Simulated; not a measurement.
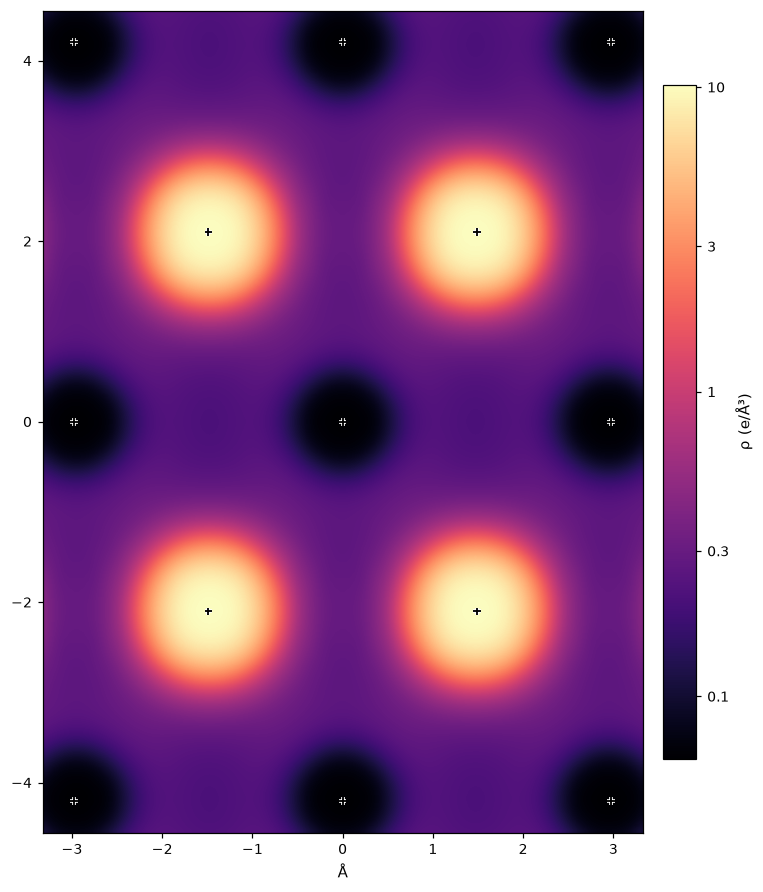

The valence charge density (pseudo) on a plane through atoms (crosses mark nuclei in the plane).

Computed with an electronic-structure code, DFT PBE, scalar-relativistic, plane waves, PAW.

Candidates:
A. AlRu, a = 2.97 Å, b = 2.97 Å, c = 2.97 Å, α = 90.00°, β = 90.00°, γ = 90.00°. Space group Pm-3m; changed on purpose from its base cell (volume × 0.97); computed pressure about 7 GPa in this cell; computed without spin polarisation.
B. CdTe, a = 6.55 Å, b = 6.55 Å, c = 6.55 Å, α = 90.00°, β = 90.00°, γ = 90.00°. Space group F-43m; changed on purpose from its base cell (volume × 0.97).
C. NiS, a = 9.58 Å, b = 9.58 Å, c = 3.14 Å, α = 90.00°, β = 90.00°, γ = 120.00°. Space group R3m; a structure from a database of computed crystals, not necessarily the ambient phase; computed without spin polarisation.

Which candidate gave the map?

Candidate A: AlRu on the (101) plane of the conventional cell, which holds Al and Ru. Al–Ru (2.58 Å): ρ is about 0.37 e/Å³ halfway.

Wall time of the runs: PBE single point (2 runs, 2 atoms), 1.6 to 12 s each; PBE cell relaxation (6 atoms), 9.4 min. They ran on one thread of Intel Xeon 6975P-C (Granite Rapids) or Intel Xeon Platinum 8175M (Skylake/Cascade Lake). This isn't a like-for-like benchmark. The hosts were shared with other jobs. The program was a development build.
